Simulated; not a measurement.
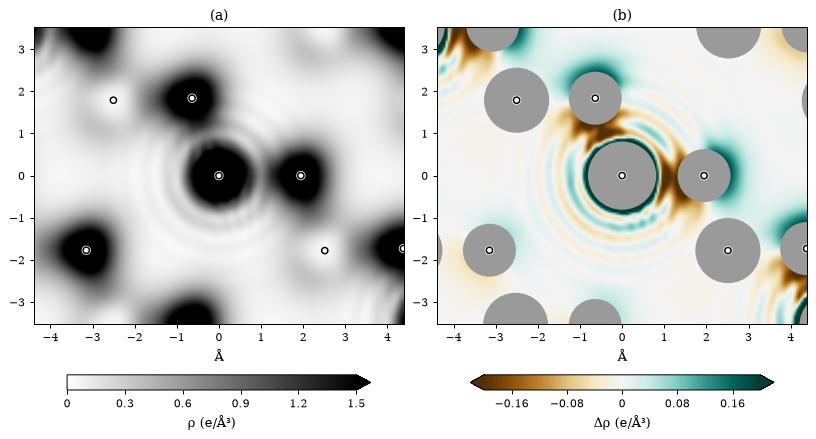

A point defect in SiC, in a 48-site supercell (relaxed): (a) valence pseudo-density and (b) its difference from the perfect crystal, on a plane through the defect site (centre) and two of its neighbours; periodic copies of the defect may show near the edges. Circles mark nuclei; grey discs cover the cores in (b).

Host space group Cmc2_1; k mesh 2×2×2, Gaussian smearing of 0.05 eV; spin-polarised. Periodic copies of the defect are only 6.2 Å apart, so its states may overlap. The defect started at one place with small seeded moments; other sites and spin states weren't tried.

Method: DFT PBE, scalar-relativistic, plane waves, PAW.

Q: Which defect is it: Ge on a silicon site, interstitial Li or interstitial H?

A: Ge on a silicon site: the site holds an atom whose density differs from that of its host twins. Counted by group, the number of valence electrons is unchanged (the map also holds the semicore shells that the PAW files keep).

Timing: 3 timed runs behind this (inputs of 48 atoms) took 5.4 s to 3.5 min of wall time each, on 4 threads of Arm Neoverse V1. The machines were shared, so the times are rough. The program was a development build.
